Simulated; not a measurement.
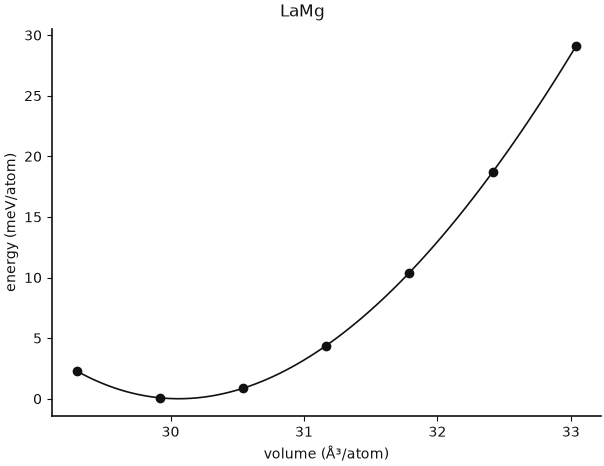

The picture above shows the energy against volume for LaMg, space group Pm-3m (No. 221).

Cell as given: a = 3.965 Å, b = 3.965 Å, c = 3.965 Å, α = 90.00°, β = 90.00°, γ = 90.00°; 2 atoms.

Computed with an electronic-structure code: all-electron LAPW DFT, no spin polarisation; energies at scaled volumes of the given cell, shape and fractions fixed, counted from the fit's minimum, third-order Birch-Murnaghan fit. Level: PBEsol.

```json
{"setting": "k mesh", "value": "7×7×7"}
{"setting": "occupations", "value": "Fermi–Dirac"}
{"setting": "smearing width", "value": "0.05 eV"}
{"setting": "potentials", "value": "all electron LAPW, scalar relativistic"}
{"setting": "program settings", "value": "basis error eV/atom 0.0005"}
```

### How stiff is the solid, and where is its volume at rest?

A third-order Birch–Murnaghan fit gives V0 = 30.06 Å³/atom, B0 = 36.4 GPa and B′ = 3.5.

The computed values:

```
volume (Å³/atom)  energy (meV/atom)
           29.30               2.29
           29.92               0.07
           30.54               0.86
           31.17               4.39
           31.79              10.41
           32.41              18.70
           33.04              29.07
```

The PBEsol equation of state behind this (2 atoms in its input) took 16 s on 2 threads of Arm Neoverse V2. The host was shared, and the program was a development build.
